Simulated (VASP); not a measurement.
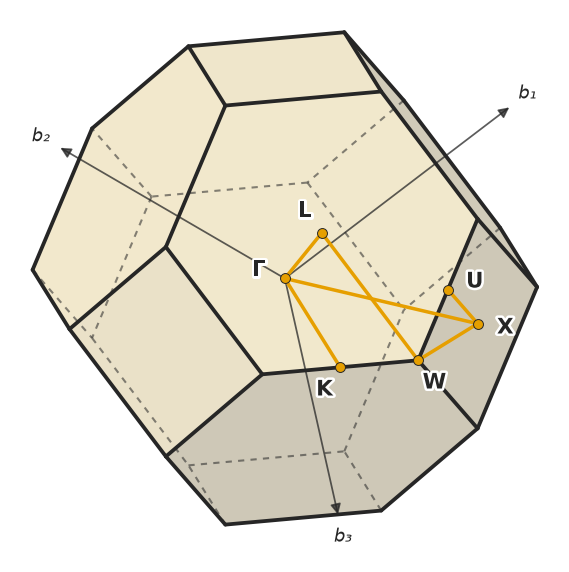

For ZrS, an entry of the Crystallography Open Database, as set up for an electronic-structure calculation: the figure shows the first Brillouin zone with its special points and a band path. Symmetry computed with spglib at a tolerance of 0.002 Å; standard conventional cell.

Labels and path follow the convention of Hinuma et al. (2017), as computed by seekpath; the arrows show the directions of the reciprocal primitive vectors b₁, b₂, b₃.

What lattice type do the shape and the labels point to?

A face-centred cubic lattice (cF; extended symbol cF2). The zone is a truncated octahedron in its combinatorial type: 14 faces (6 with 4 edges, 8 with 6 edges), 36 edges, 24 vertices.

Write the standard path through the labelled points.

Γ–X–U | K–Γ–L–W–X

The PBE single point behind this (2 atoms in its input) took 13 s of wall time on one MPI rank of Intel Xeon Platinum 8488C (Sapphire Rapids). Launch command: `mpirun -np 1 vasp_std > vasp.out`. The host was shared with other jobs, which can slow a run.
